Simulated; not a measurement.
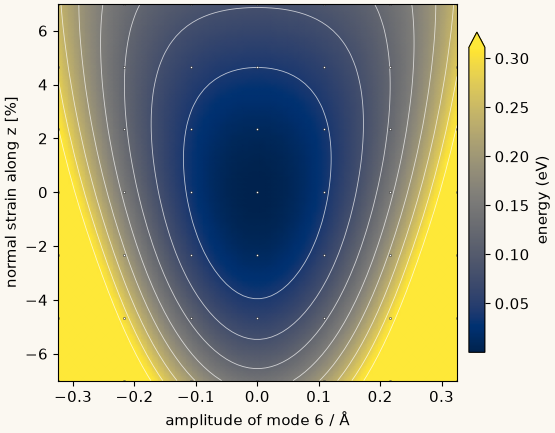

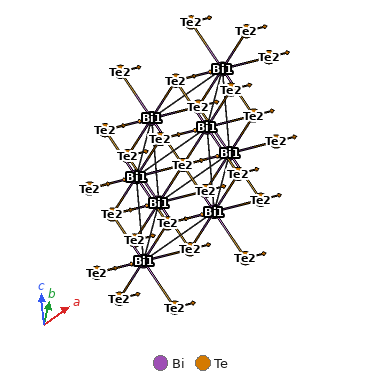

Energy landscape of BiTe (Fm-3m, No. 225; 2 atoms in the cell). The energy is mapped over a normal mode and a strain (zone-centre modes of the 2-atom cell of this scan) (x, y and z along the cube axes). Coordinates scanned: (1) amplitude of mode 6 (87 cm⁻¹), largest displacement in the unstrained cell; (2) normal strain along z. Nothing is relaxed (the pattern is fixed in fractional coordinates). Grid: 7 × 7 points; 28 points were computed and 21 follow by symmetry. Points are written as (first, second). All energies are given in eV per cell relative to the lowest grid point. Level of theory: DFT PBE, scalar-relativistic, plane waves, PAW. Settings: cutoff 420 eV, k-mesh 12×12×12, gaussian smearing 0.15 eV, no spin polarisation.

Drawn: a smooth colour map with a few white contour lines, dots at the grid points, one colour for all values above the top of the scale. Between grid points the surface is interpolated. The second picture is the structure at the lowest point

**Summarise what can be read from the map.**

The lowest grid point is at (0.000 Å, 0.00 %). No other kind of well shows on this grid. The highest grid point, (−0.325 Å, −7.00 %), lies 0.953 eV above the lowest.

The values on the grid:

| second ↓, first → | −0.325 | −0.217 | −0.108 | 0.000 | 0.108 | 0.217 | 0.325 |
| --- | --- | --- | --- | --- | --- | --- | --- |
| 7.00 | 0.248 | 0.134 | 0.092 | 0.083 | 0.092 | 0.134 | 0.248 |
| 4.67 | 0.274 | 0.121 | 0.057 | 0.041 | 0.057 | 0.121 | 0.274 |
| 2.33 | 0.324 | 0.125 | 0.036 | 0.011 | 0.036 | 0.125 | 0.324 |
| 0.00 | 0.406 | 0.152 | 0.035 | 0.000 | 0.035 | 0.152 | 0.406 |
| −2.33 | 0.528 | 0.207 | 0.058 | 0.013 | 0.058 | 0.207 | 0.528 |
| −4.67 | 0.706 | 0.298 | 0.113 | 0.057 | 0.113 | 0.298 | 0.706 |
| −7.00 | 0.953 | 0.435 | 0.208 | 0.140 | 0.208 | 0.435 | 0.953 |

The whole map (28 points run) took 8.2 min on 1 thread of Arm Neoverse V2, on a shared host.
